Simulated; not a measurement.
A series of calculations on NiGe

Part 1: Relaxation

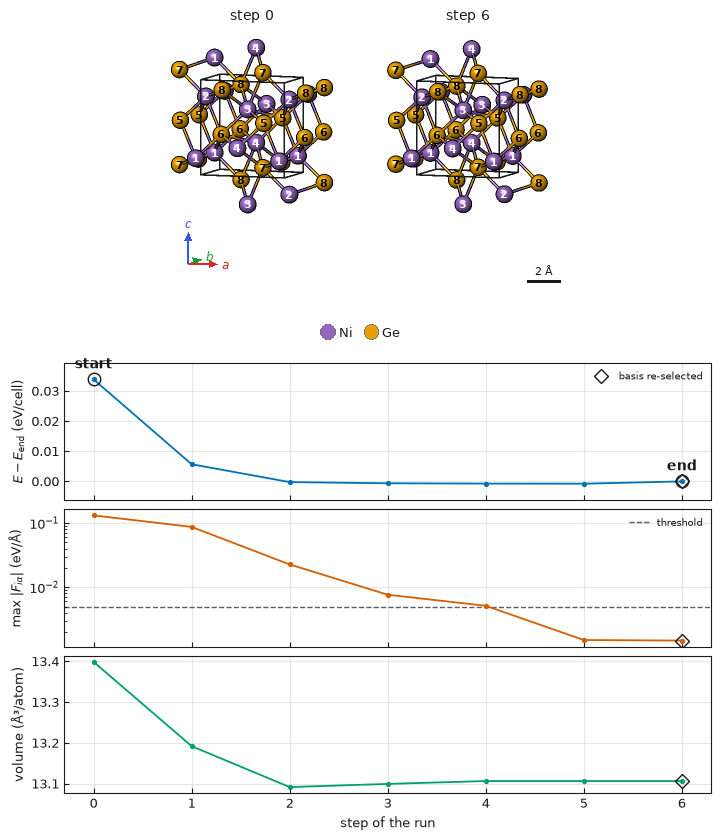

First and last geometry of a relaxation of solid NiGe (set up in Pnma), with the history of the run. Style: ball-and-stick. Shown: the cell of the calculation, slightly off an axis.

Level of theory: DFT PBEsol, scalar-relativistic, plane waves, PAW.

Input
```yaml
crystal:
  lattice:
    - [5.381, 0.0, 0.0]
    - [0.0, 3.428, 0.0]
    - [0.0, 0.0, 5.811]
  atoms:
    - { symbol: Ni, position: [0.995, 0.75, 0.19] }
    - { symbol: Ni, position: [0.005, 0.25, 0.81] }
    - { symbol: Ni, position: [0.505, 0.25, 0.69] }
    - { symbol: Ni, position: [0.495, 0.75, 0.31] }
    - { symbol: Ge, position: [0.812, 0.75, 0.583] }
    - { symbol: Ge, position: [0.188, 0.25, 0.417] }
    - { symbol: Ge, position: [0.688, 0.25, 0.083] }
    - { symbol: Ge, position: [0.312, 0.75, 0.917] }
basis:
  ecutwfc: 420
kpoints:
  mp_grid: { grid: [8, 10, 6] }
hamiltonian:
  xc: pbesol
scf:
  occupations: { method: gaussian, width: 0.1 }
output:
  forces: true
  stress: true
  eigenvalues: true
relax:
  adjacent_minimum: "off"
  f_tol: 0.005
  max_steps: 80
  cell: { stress_tol: 0.05 }
```

Run as
```bash
dft run input.yaml --threads 2 --pin off --max-ram 5120MiB --backend cpu --events-out ev --progress --plain --runs-dir out
```

Q: Read the history and describe the run.

A: It converged. The largest moves relative to the cell, 0.031 Å, are those of Ge5, Ge6, Ge7 and Ge8. Ge6 goes along −c. Largest moves by element: Ge 0.031 Å, Ni 0.013 Å. Cell: a 5.381 → 5.311 Å (−1.3 %), b 3.428 → 3.440 Å (+0.4 %), c 5.811 → 5.739 Å (−1.2 %). Volume −2.2 %. Some distances before and after: Ni1–Ge7 2.460 → 2.431 Å, Ni1–Ge6 2.399 → 2.381 Å, Ni1–Ge8 2.329 → 2.323 Å. The space group stays Pnma (No. 62). Over 5 accepted moves (6 points after the start) the energy falls by 33.9 meV per cell of the calculation. Largest force component: 0.13 eV/Å at the start, 0.0015 eV/Å at the end. Pressure: −3.25 GPa at the start and 0.00 GPa at the end. At 1 point the geometry stayed and the basis and grid were re-selected for the new cell (energy shift of 0.8 meV per cell of the calculation at most each time). Cost: 66 s on 2 threads of AMD EPYC 9R45 96-Core Processor (Zen 5), on a shared host, peak memory 1 GiB.

```csv
step,"E − E(0), meV/atom","largest force component, eV/Å","pressure, GPa","volume, Å³/atom",note
0,0.00,0.1325,-3.25,13.399,
1,-3.52,0.0876,-1.03,13.192,
2,-4.26,0.0227,0.14,13.092,
3,-4.31,0.0076,0.05,13.099,
4,-4.33,0.0051,0.03,13.106,
5,-4.33,0.0015,-0.01,13.106,
6,-4.24,0.0015,0.00,13.106,"same geometry, new basis"
```

Limits of the set-up: an element that often carries a moment was run without spin polarisation.

Part 2: Scan

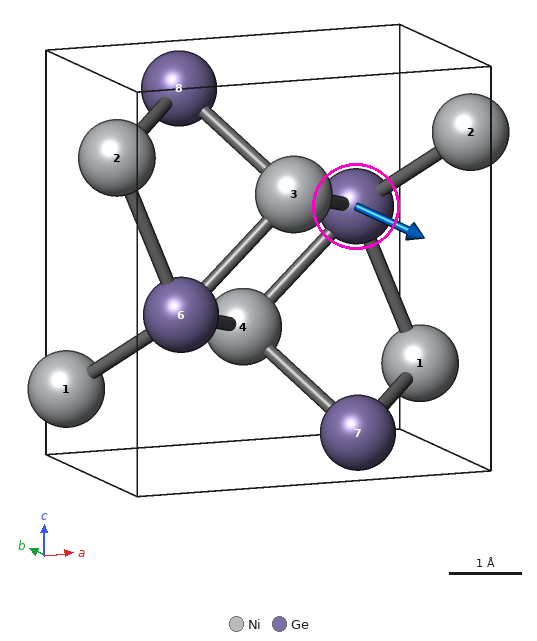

A crystal of NiGe (Pnma): Ge5 (one in each cell of 8 atoms) is moved towards the nearest copy of atom 6 (Ge) at 2.827 Å, all else fixed. The picture shows the reference cell. The blue arrows give the direction of positive displacement. The ringed atoms are those of the scanned coordinate. Style: ball-and-stick. Shown: the cell of the calculation, slightly off an axis.

The calculation used DFT PBEsol, scalar-relativistic, plane waves, PAW. Set-up: plane-wave cutoff 420 eV; k-point mesh 8 × 12 × 8; occupations gaussian; smearing width 0.15 eV; no spin polarisation. Energies (free energies at the smearing named) are counted from the relaxed crystal.

```
Ni Ge
1.0
     5.31079    0.00000    0.00000
     0.00000    3.44002    0.00000
     0.00000    0.00000    5.73926
Ni Ge
4 4
Direct
  0.99299 0.75000 0.18887
  0.00701 0.25000 0.81113
  0.50701 0.25000 0.68887
  0.49299 0.75000 0.31113
  0.81164 0.75000 0.58840
  0.18836 0.25000 0.41160
  0.68836 0.25000 0.08840
  0.31164 0.75000 0.91160
```

> Give the energy at each point (the displacement: −0.20, −0.10, 0.00, 0.05, 0.15, 0.20 Å).

| displacement (Å) | energy change (meV/cell) |
| --- | --- |
| −0.20 | 179.5 |
| −0.10 | 42.4 |
| 0.00 | 0.0 |
| 0.05 | 10.8 |
| 0.15 | 94.6 |
| 0.20 | 168.0 |

Of the computed points the lowest is at the displacement 0.00 Å, 0.0 meV/cell. A fit over the points gives a curvature at zero of about 8.6 eV/Å². The well is nearly symmetric. At the highest point the shortest interatomic distance is 2.23 Å, against 2.32 Å in the reference. The distortion takes the space group from Pnma to P1.

Limits of the set-up: an element that often carries a moment was run without spin polarisation.

Part 3: Scan

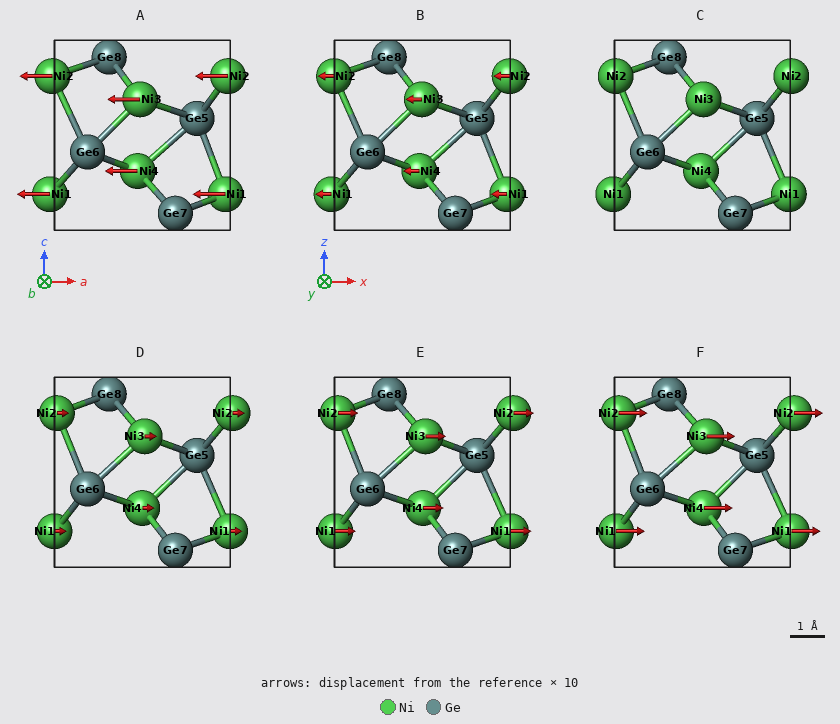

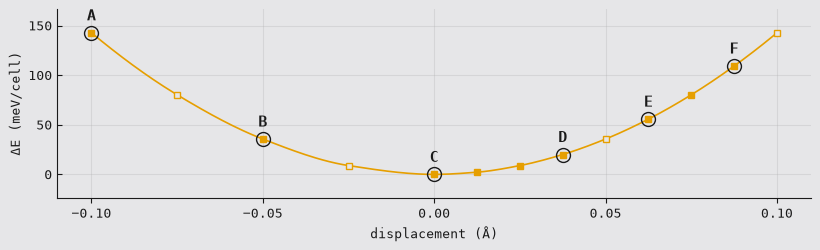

Energy scan for crystalline NiGe (Pnma), in which the whole Ni sublattice is shifted rigidly, along Cartesian [1 0 0], all else fixed. The lettered frames are marked on the plot. Hollow markers are points alike by symmetry, not computed again. The picture is a ball-and-stick view of the cell of the calculation, seen along the b axis. Red arrows: displacements from the reference.

These are results of DFT PBEsol, scalar-relativistic, plane waves, PAW, not measurements. (plane-wave cutoff 420 eV; k-point mesh 8 × 12 × 8; occupations gaussian; smearing width 0.15 eV; no spin polarisation). Energies (free energies at the smearing named) are counted from the relaxed crystal.

Describe the profile.

Of the computed points the lowest is at the displacement 0.00 Å, 0.0 meV/cell. The end points stand at 142.8 meV/cell (−0.10 Å) and 142.8 meV/cell (0.10 Å). A fit over the points gives a curvature at zero of about 29 eV/Å² per cell. The well is symmetric. At the highest point the shortest interatomic distance is 2.25 Å, against 2.32 Å in the reference. The distortion takes the space group from Pnma to Pmc2_1.

Limits of the set-up: an element that often carries a moment was run without spin polarisation.
